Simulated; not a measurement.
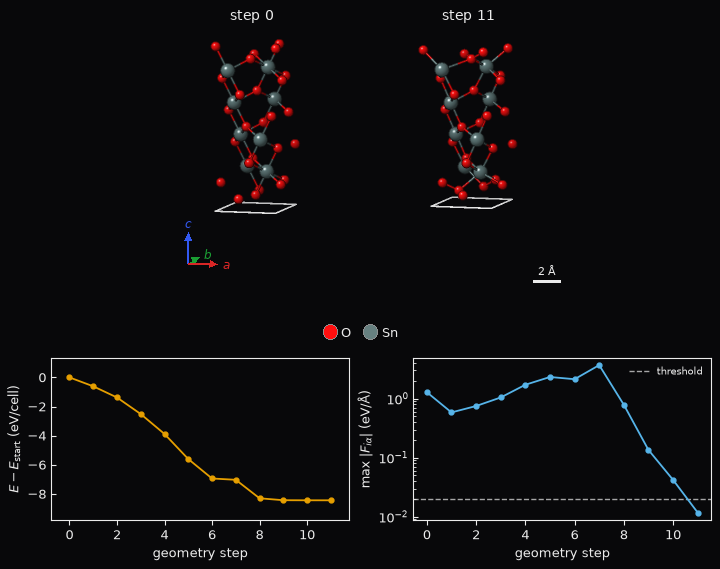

First and last geometry of a relaxation of a slab of composition Sn₂O₅ (cut from the P4_2/mnm phase), with the history of the run. Style: ball-and-stick. Shown: the cell of the calculation, outlined in the plane, without the vacuum (origin shifted), slightly off an axis.

Case: (1 0 1) slab, atoms relaxed. The slab is the (1 0 1) face of SnO2.

All numbers below come from DFT PBEsol, scalar-relativistic, plane waves, PAW. Set-up: plane-wave cutoff 420 eV; k-point mesh 6 × 5 × 1; occupations gaussian; smearing width 0.05 eV; no spin polarisation; dipole correction; atoms relaxed in a fixed cell; force threshold 0.02 eV/Å; at most 60 steps.

> Read the history and describe the run.

It converged. The largest moves relative to the structure's centre, 1.10 Å, are those of O atoms. Largest moves by element: O 1.10 Å, Sn 0.18 Å. The lattice vectors keep their values. Some distances before and after: O–O 2.925 → 1.434 Å, O–Sn 2.066 → 2.417 Å, O–Sn 2.070 → 2.169 Å, O–Sn 2.070 → 2.127 Å. Among the angles between lasting bonds that change: O–Sn–O 180.0° → 156.5°, O–Sn–O 78.3° → 99.4°, O–Sn–O 90.0° → 109.3°. After 11 geometry steps the energy has fallen by 8.437 eV per cell of the calculation. Largest force component: 1.3 eV/Å at the start, 0.012 eV/Å at the end. The run took 15 min on 4 threads of Intel(R) Xeon(R) Platinum 8259CL CPU @ 2.50GHz (Skylake/Cascade Lake), on a shared host, peak memory 2.6 GiB.

```
step  E − E(0), meV/atom  largest force component, eV/Å
   0                0.00                         1.2854
   1              -21.77                         0.5842
   2              -49.20                         0.7497
   3              -89.82                         1.0465
   4             -138.64                         1.7169
   5             -200.14                         2.3264
   6             -247.83                         2.1335
   7             -251.03                         3.6945
   8             -296.35                         0.7869
   9             -301.08                         0.1353
  10             -301.28                         0.0421
  11             -301.32                         0.0118
```
